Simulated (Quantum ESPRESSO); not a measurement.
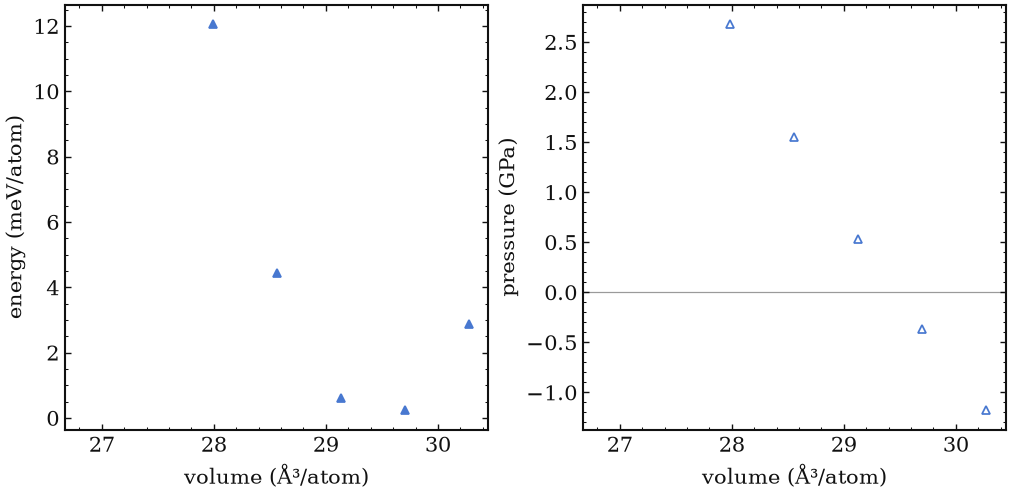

The plot gives the computed energy and pressure against volume for InSe, space group C2/m (No. 12).

Cell as given: a = 6.178 Å, b = 6.178 Å, c = 5.073 Å, α = 108.68°, β = 108.68°, γ = 38.85°; 4 atoms.

Method: plane-wave DFT, no spin polarisation; energies at scaled volumes of the given cell, shape and fractions fixed, counted from the fit's minimum, third-order Birch-Murnaghan fit (Quantum ESPRESSO 7.5). Level: PBE.

```
       setting                    value
        k mesh                    7×7×6
   occupations              Fermi–Dirac
smearing width                  0.05 eV
    potentials  SSSP 1.3 efficiency PBE
   wave cutoff                 748.3 eV
density cutoff                  5987 eV
```

The points at volume 26.85 Å³/atom and 27.42 Å³/atom are left out of the plot. What values does the calculation give there?

| volume (Å³/atom) | energy (meV/atom) | pressure (GPa) |
| --- | --- | --- |
| 26.85 | 40.65 | 5.36 |
| 27.42 | 23.96 | 3.94 |

Note: the atomic fractions, and in a volume scan the shape, are frozen while scaling, which makes layered, chain and framework solids too stiff.

The PBE equation of state behind this (4 atoms in its input) took 22 min (wall time) on 2 MPI ranks of Arm Neoverse V1. Command: `OMP_NUM_THREADS=1 mpirun -n 2 pw.x -nk 2 -in pw.in > pw.out`. The host was shared with other jobs, which can slow a run.
